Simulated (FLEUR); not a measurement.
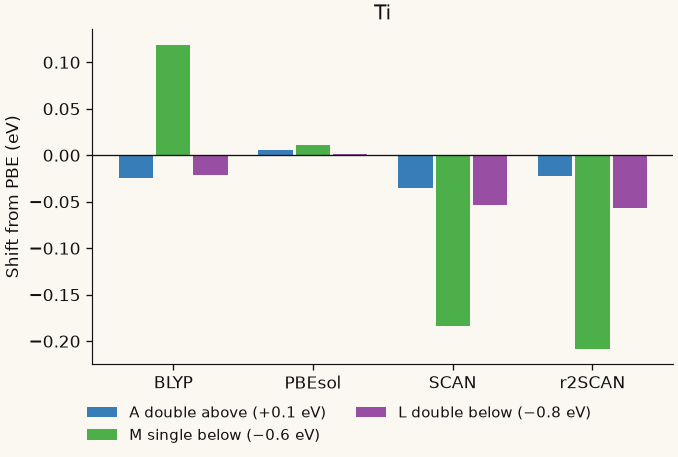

Levels near the Fermi level of hcp Ti, space group P6_3/mmc (No. 194), 2 atoms in the cell (a = 2.950 Å, c = 4.680 Å (hexagonal axes)), a metal, by five methods on one cell, as shifts from PBE. Each level is counted from the Fermi level of its run and named by k point, degeneracy (spin aside) and side; the legend gives its PBE energy.

**Which method departs most from PBE, and how?**

r2SCAN (and SCAN nearly alike): it moves A double above by −0.02 eV, M single below by −0.21 eV and L double below by −0.06 eV.

| method | A double above (eV) | M single below (eV) | L double below (eV) |
| --- | --- | --- | --- |
| BLYP | 0.06 | −0.51 | −0.81 |
| PBE | 0.09 | −0.63 | −0.79 |
| PBEsol | 0.09 | −0.62 | −0.79 |
| SCAN | 0.05 | −0.81 | −0.84 |
| r2SCAN | 0.07 | −0.84 | −0.85 |

Settings. BLYP: all-electron, 10×10×6 k mesh, Fermi-Dirac smearing of 0.05 eV (FLEUR MaX-R8.1 (later development tree)). PBE: all-electron, 10×10×6 k mesh, Fermi-Dirac smearing of 0.05 eV (FLEUR MaX-R8.1 (later development tree)). PBEsol: all-electron, 10×10×6 k mesh, Fermi-Dirac smearing of 0.05 eV (FLEUR). SCAN: all-electron, 10×10×6 k mesh, Fermi-Dirac smearing of 0.05 eV (FLEUR MaX-R8.1 (later development tree)). r2SCAN: all-electron, 10×10×6 k mesh, Fermi-Dirac smearing of 0.05 eV (FLEUR MaX-R8.1 (later development tree)). No run carries moments or holds spin-orbit coupling.

SCAN and r2SCAN: the meta-GGA is that of a development version, with a GGA for the radial functions and cores and without core tails. The Fermi levels are those of this mesh and smearing.

Wall times with 2 atoms in the input: BLYP band structure, 31 s; PBEsol band structure, 31 s; SCAN band structure, 33 s; PBE single point, 43 s; r2SCAN band structure, 3.2 min. They ran on one thread of various Arm Neoverse and Intel Xeon processors. Launch command of the longest: `inpgen -f crystal.txt -profile fastHighL; fleur_MPI; fleur_MPI (bands)`. The times give a sense of scale, and aren't a controlled comparison. The hosts were shared with other jobs.
